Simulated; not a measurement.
## Electronic structure of HgTe in real space

Input

```
crystal:
  lattice:
    - [4.6554375016, 0.0, 0.0]
    - [-2.3277187508, 4.0317271421, 0.0]
    - [0.0, 0.0, 10.42318864]
  atoms:
    - { symbol: Hg, position: [0.31614153, 0.31614153, 0.0] }
    - { symbol: Hg, position: [0.0, 0.68385847, 0.6666666667] }
    - { symbol: Hg, position: [0.68385847, 0.0, 0.3333333333] }
    - { symbol: Te, position: [0.48557095, 0.48557095, 0.5] }
    - { symbol: Te, position: [0.0, 0.51442905, 0.1666666667] }
    - { symbol: Te, position: [0.51442905, 0.0, 0.8333333333] }
basis:
  ecutwfc: 420
kpoints:
  mp_grid: { grid: [6, 6, 4] }
hamiltonian:
  xc: pbesol
scf:
  occupations: { method: gaussian, width: 0.05 }
output:
  forces: true
  stress: true
  eigenvalues: true
  write_density: true
  write_potential: true
  elf: true
  volumetric_format: npy
```

Launched as:

```sh
dft run input.yaml --threads 2 --pin off --max-ram 5120MiB --backend cpu --events-out ev --progress --plain --runs-dir out
```

Below, planes, directions and counts refer to the conventional cell (a = 4.66 Å, b = 4.66 Å, c = 10.42 Å, α = 90.00°, β = 90.00°, γ = 120.00°).

Space group P3₁21; a structure from a database of computed crystals, not necessarily the ambient phase.

Theory: DFT PBEsol, scalar-relativistic, plane waves, PAW.

Core electrons are frozen (PAW), and the valence fields are smoothed inside the atomic spheres.

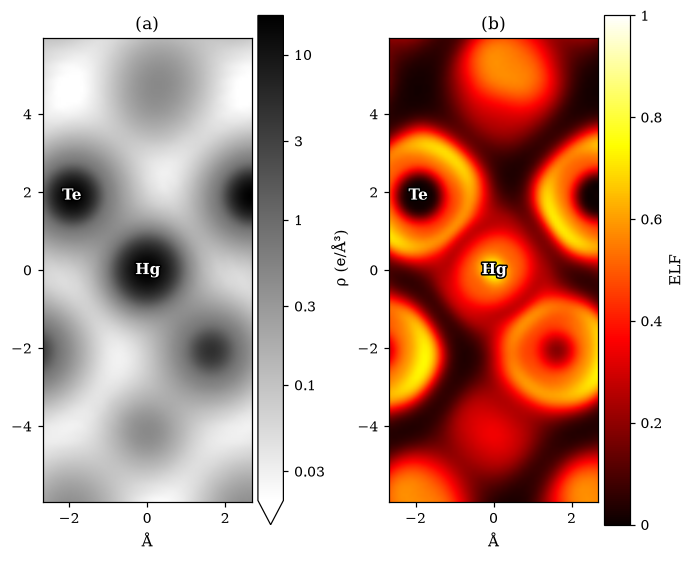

Figure 1. (a) valence pseudo-density; (b) ELF on the (101) plane of the conventional cell.

What do the fields say about this system?

The plane passes through Hg and Te nuclei.
Atoms just off the plane (Te, 0.6 Å away) can leave unmarked features too.
Hg–Te (2.72 Å): the density is about 0.45 e/Å³ at the midpoint; the ELF is about 0.50 at the midpoint and 0.30 at its lowest between the atoms: no localised pair shows between them.
Between the atoms the lowest density in this plane is 0.02 e/Å³.
The features right at Hg lie inside the PAW spheres, where the map follows smoothed inner orbitals and isn't to be read closely.

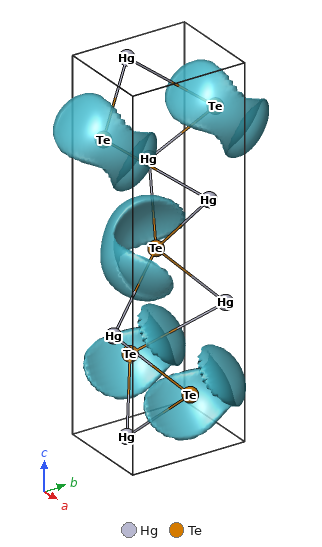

Figure 2. Isosurface of the ELF at 0.65 (cyan), seen slightly off an axis. Only the valence region is drawn (cores and ρ < 0.01 e/Å³ removed). Sticks mark near contacts.

Where are the electrons localised?

The ELF exceeds this value in three regions wrapped around Te (the valence shell of each), counted in one cell of 6 atoms. Regions shared between cells count once.

Metal or insulator at this level of theory?

It is gapped, with a Kohn–Sham gap of 0.61 eV on the k-point mesh, an upper bound to the gap of this method.

A run of the PBEsol single point behind this (6 atoms in its input) needed 31 s (wall time) on 2 threads of AMD EPYC 7R43 (Zen 3), with a peak memory of 0.62 GiB. The host was shared, and the program was a development build.
